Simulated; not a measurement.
**Mending a geometry relaxation on Cu$_{2}$O**

System: Cu$_{2}$O (Pn-3m, 6 atoms in the cell).
Method of run A: DFT, r2SCAN, plane waves, PAW.

The structure derives from a Materials Project entry. Text and figures count atoms from 1; the logs count them from 0 in places.

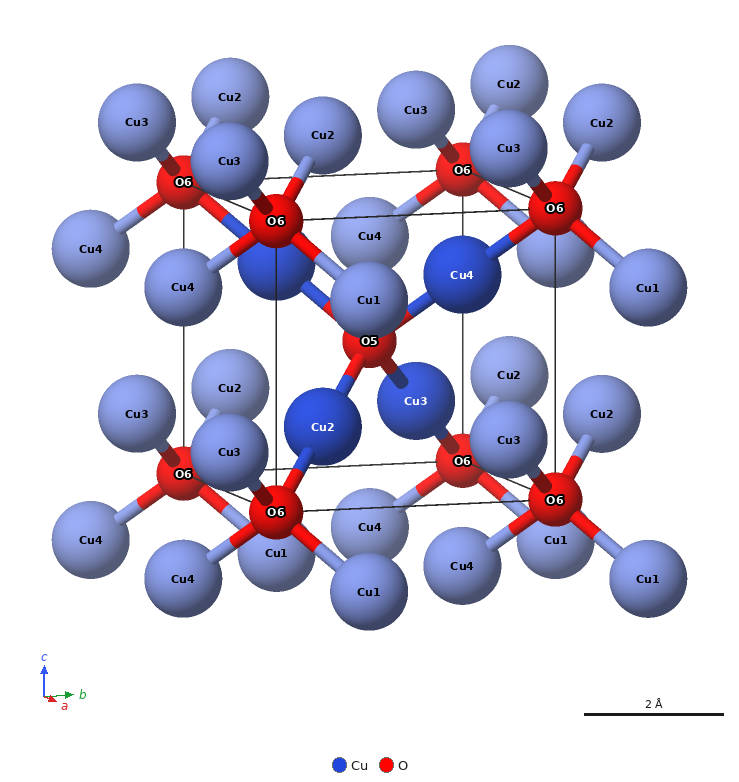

The starting structure (ball-and-stick view of the cell of the calculation, seen slightly off an axis; neighbours outside the cell are drawn fainter; atoms are numbered from 1 in the order of the input). Near neighbours in the crystal (not all of them lie inside the picture): Cu has 2 O at 1.84 Å; O has 4 Cu at 1.84 Å.

### Input, run A
```yaml
crystal:
  lattice:
    - [4.24669932, 0.0, 0.0]
    - [0.0, 4.24669932, 0.0]
    - [0.0, 0.0, 4.24669932]
  atoms:
    - { symbol: Cu, position: [0.25, 0.25, 0.75] }
    - { symbol: Cu, position: [0.75, 0.25, 0.25] }
    - { symbol: Cu, position: [0.25, 0.75, 0.25] }
    - { symbol: Cu, position: [0.75, 0.75, 0.75] }
    - { symbol: O, position: [0.5, 0.5, 0.5] }
    - { symbol: O, position: [0.0, 0.0, 0.0] }
basis:
  ecutwfc: 500
kpoints:
  mp_grid: { grid: [6, 6, 6] }
hamiltonian:
  xc: r2scan
scf:
  occupations: { method: gaussian, width: 0.02 }
  max_iter: 100
output:
  forces: true
  eigenvalues: true
  stress: true
relax:
  adjacent_minimum: "off"
  f_tol: 0.005
  max_steps: 80
  cell: { stress_tol: 0.05 }
magnetization:
  spin_polarized: 2.5
```

Launched with:
```bash
dft run input.yaml --threads 8 --pin off --max-ram 20480MiB --backend cpu --events-out ev --progress --plain --runs-dir out
```

Hardware: 8 threads of Intel Xeon (Granite Rapids), 32 GiB of memory available, shared host.

### Output (run A)
```
Error: YAML parse error: error: line 32 column 19: invalid boolean (strict mode expects true/false)
  --> <input>:32:19
   |
30 |   cell: { stress_tol: 0.05 }
31 | magnetization:
32 |   spin_polarized: 2.5
   |                   ^ invalid boolean (strict mode expects true/false)
```

What went wrong, and how is the input to be mended?

Answer. The input was spoiled on purpose: a value of the wrong type (`magnetization.spin_polarized`). The program refused the input: “YAML parse error: error: line 32 column 19: invalid boolean (strict mode expects true/false) --> <input>:32:19 | 30 | cell: { stress_tol: 0.05 } 31 | magnetization: 32 | spin_polarized: 2.5 | ^ invalid boolean (strict mode expects true/false)”

A run of the same system that converges differs from this input as follows (lines with − go, lines with + come):
```diff
-  max_iter: 100
-magnetization:
-  spin_polarized: 2.5
```

### Output, shortened to warnings, some set-up lines, iterations and results (run B)
```
Basis set: ecut = 500 eV, 1935 PW (Γ), exchange–correlation on 128×128×128 points (64 copies of the dense FFT grid, shifted against one another)
Symmetry: 48 space group operations
k-points: 20 of 216
Initial density: superposition of atomic densities (neutral atoms: chi_scale 0, normalization atom), corrected by the library's trained network
[...]
SCF iter   1: F=—  HF=-27659.900353 eV  |F-HF|=—  |Δ(HF+E_count)|=         —  Δρ=3.51e-2  dr2=5.57e-1  dr2_τ=1.18e-1  ethr=1.77e-3  ⟨swp⟩=6.2  Hψ=3629  notcnv=0
SCF iter   2: F=—  HF=-27659.897662 eV  |F-HF|=—  |Δ(HF+E_count)|=   2.69e-3  Δρ=1.78e-2  dr2=1.19e-1  dr2_τ=5.96e-3  ethr=6.32e-4  ⟨swp⟩=2.5  Hψ=1757  notcnv=0  defer=62
SCF iter   3: F=—  HF=-27659.846729 eV  |F-HF|=—  |Δ(HF+E_count)|=   5.09e-2  Δρ=7.65e-3  dr2=3.27e-2  dr2_τ=6.56e-4  ethr=1.35e-4  ⟨swp⟩=2.8  Hψ=1842  notcnv=0  defer=62
SCF iter   4: F=—  HF=-27659.840230 eV  |F-HF|=—  |Δ(HF+E_count)|=   6.50e-3  Δρ=1.38e-3  dr2=1.34e-3  dr2_τ=6.52e-5  ethr=3.71e-5  ⟨swp⟩=2.0  Hψ=1338  notcnv=0  defer=62
SCF iter   5: F=—  HF=-27659.840756 eV  |F-HF|=—  |Δ(HF+E_count)|=   5.27e-4  Δρ=9.27e-4  dr2=2.51e-4  dr2_τ=2.12e-5  ethr=1.53e-6  ⟨swp⟩=2.0  Hψ=1543  notcnv=0  defer=62
[... 15 lines ...]
SCF iter   4: F=—  HF=-27659.840862 eV  |F-HF|=—  |Δ(HF+E_count)|=  1.02e-10  Δρ=5.85e-7  dr2=1.36e-10  dr2_τ=5.06e-12  ethr=1.00e-12  ⟨swp⟩=2.0  Hψ=1544  notcnv=0
SCF iter   5: F=—  HF=-27659.840862 eV  |F-HF|=—  |Δ(HF+E_count)|=  3.64e-12  Δρ=4.29e-7  dr2=8.60e-11  dr2_τ=1.94e-12  ethr=1.00e-12  ⟨swp⟩=4.0  Hψ=3555  notcnv=0
SCF iter   6: F=-27659.840862 eV  HF=-27659.840862 eV  |F-HF|=7.28e-12  |Δ(HF+E_count)|=  1.46e-11  Δρ=9.14e-8  dr2=4.91e-12  dr2_τ=4.11e-13  ethr=1.00e-12  ⟨swp⟩=3.7  …
SCF 3 converged in 6 iterations: F = -27659.840862 eV  dr2 = 4.91e-12
relax step   3: F+E_penalty+E_count = -27659.84086234 eV  Δ(F+E_penalty+E_count) = +3.199e-5 eV  max|allowed force component| = 2.159e-17 eV/Å  Δτ_max = 0.0000 Å  P = -0.037 …
basis re-selected at this cell: Δ(F+E_penalty+E_count) = +3.199e-5 eV, ΔP = -0.000 GPa vs the last step (what re-selecting the basis moved, of the pressure what is left beyond the Pulay correction that the steps carried, after the strain that the cell walked since its last selection, with what the …
SCF converged after 6 iterations
Free energy (F): -27659.840862 eV
Harris-Foulkes:  -27659.840862 eV  (|F-HF|=7.28e-12)
Internal energy: -27659.840862 eV  (E = F + TS)
E sigma→0 (E₀):  -27659.840862 eV
Fermi energy:    11.369038 eV
--- Per-component energies (eV) ---
  E_band       = -1930.130555
  E_kinetic    = 1547.001680
  E_local      = -19724.207071  (includes V_loc(G=0)·N_el)
  E_nonlocal   = 1699.131114
  E_hartree    = 8632.128610
  E_xc         = -474.552968
  E_vxc        = -697.510977  (∫ρ·V_xc dr)
  E_paw        = -7048.379164  (= ΣΔE_a)
  E_vpaw       = -2066.470634  (= ΣTr[D̂ρ^β])
  E_aug_tail   = 0.002546  (compensation charges beyond the density's cutoff)
  E_vtau       = 47.665817  (kinetic-family band-sum trace: ∫τ·v_τ [+ j·A + Jᵃ·Aᵃ] dr)
  E_ewald      = -12289.697296
  E_core_change = -1.268314  (= ΣΔE_core)
  E_smearing   = -0.000000  (= −TS)
  E_closure    = -0.000000  (closes the sum)
  Σ components = -27659.840862   (vs F -27659.840862, Δ=0.00e0)
--- Forces (eV/Å), atoms counted from 1 ---
  atom   1  Cu    -0.00000000     0.00000000    -0.00000000
  atom   2  Cu     0.00000000     0.00000000     0.00000000
  atom   3  Cu    -0.00000000    -0.00000000     0.00000000
  atom   4  Cu     0.00000000    -0.00000000    -0.00000000
  atom   5  O      0.00000000     0.00000000    -0.00000000
  atom   6  O     -0.00000000    -0.00000000     0.00000000
  max |Σ_I F_I| component: 4.63e-18 eV/Å
--- Stress (GPa, compression-positive) ---
       -0.037303      -0.000000       0.000000
       -0.000000      -0.037303       0.000000
        0.000000       0.000000      -0.037303
  P = ⅓ Tr σ = -0.0373 GPa (-0.373 kbar)
--- Relaxed structure (2 steps of the walk, 2 accepted, 1 SCFs on fresh bases) ---
  F+E_penalty+E_count = -27659.84086234 eV   max|allowed force component| = 2.159e-17 eV/Å   (the final SCF, on the basis selected at the relaxed cell)
  cell:  # Å, volume = 76.5669 Å³
    - [4.246329484122822, -1.0030885127016854e-35, -2.0061770254033706e-36]
[...]
```

### The two runs side by side

```tsv
quantity	run A	run B
outcome	refused	converged
free energy per atom (eV)	–	−4609.9735
gap on the mesh (eV)	–	0.79
pressure (GPa)	–	−0.04
volume per atom (Å³)	–	12.76
largest force (eV/Å)	–	0.000
SCF iterations	–	19
irreducible k-points	–	20
```
